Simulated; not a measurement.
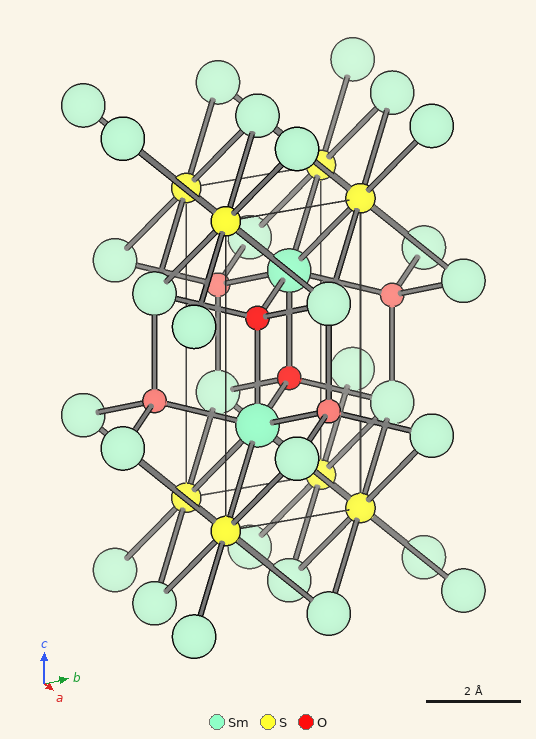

We look at a ball-and-stick model of the crystal slightly off an axis. The edges of the conventional unit cell are marked. Bonded neighbours in the next cells are drawn too, in fainter colours.

Bonds are drawn for O–Sm up to 2.93 Å, S–Sm up to 3.69 Å (cut-off distances).

### Count the atoms and give the formula.

Sm2SO2. The cell holds 2 Sm, 1 S, 2 O, counting shared atoms by their share.

### Identify the Bravais lattice.

Primitive hexagonal lattice; the crystal system is trigonal.

### Which space group does it belong to?

P-3m1 (No. 164), with Sm on 2d, S on 1a and O on 2d.

The model was built from a structure as deposited in the Crystallography Open Database. Earlier steps of the study may have refined or changed the cell and positions. The program was used for an electronic-structure calculation on it.

The run behind this (5 atoms in its input) needed 79 s of wall time on 2 threads (processor not recorded). The program was a development build.
